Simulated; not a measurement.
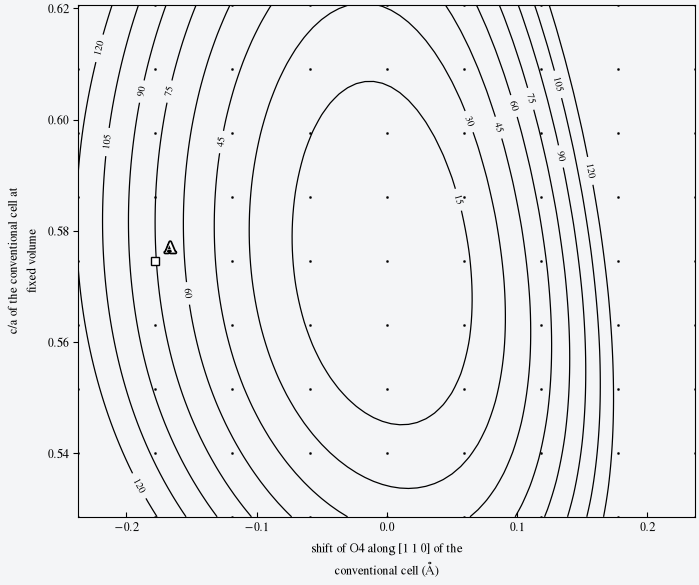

TiO (P-62m, No. 189; 6 atoms in the cell). The energy is mapped over a free internal coordinate and the cell. The first coordinate is: shift of O4 along [1 1 0] of the conventional cell, Cartesian (0.5 0.87 0), its symmetry partners moved as symmetry demands (measured in the relaxed cell); the second: c/a of the conventional cell at fixed volume. Nothing is relaxed (all other coordinates fixed). The grid has 9 × 9 points. Points are written as (first, second). All energies are given in meV/atom relative to the lowest grid point. The runs have no spin polarisation; a magnetic state may lie lower. Level of theory: DFT PBE+U, scalar-relativistic, plane waves, PAW. Settings: cutoff 520 eV, k-mesh 9×9×14 in the order of the run's cell vectors, gaussian smearing 0.15 eV, U_eff Ti 4 eV, no spin polarisation.

The picture shows contour lines labelled in meV/atom (none above 120), dots at the grid points, the point A. Between grid points the surface is interpolated.

### Which way does the force act at A, and how strong is it?

A, at (−0.178 Å, 0.575), is not a stationary point. The computed force is 710 meV/atom for each Å towards larger values of the first coordinate and 199 meV/atom for each unit towards larger values of the second coordinate.

PAW datasets: the set soft_1.

Cost: the run behind this (6 atoms in its input) needed 16 min of wall time on 4 threads of Arm Neoverse V1. Command: `dft run input.yaml --threads 4 --pin off --max-ram 8192MiB --backend cpu --events-out ev --progress --plain --runs-dir out`. The host was shared, so the time is rough. The program was a development build.
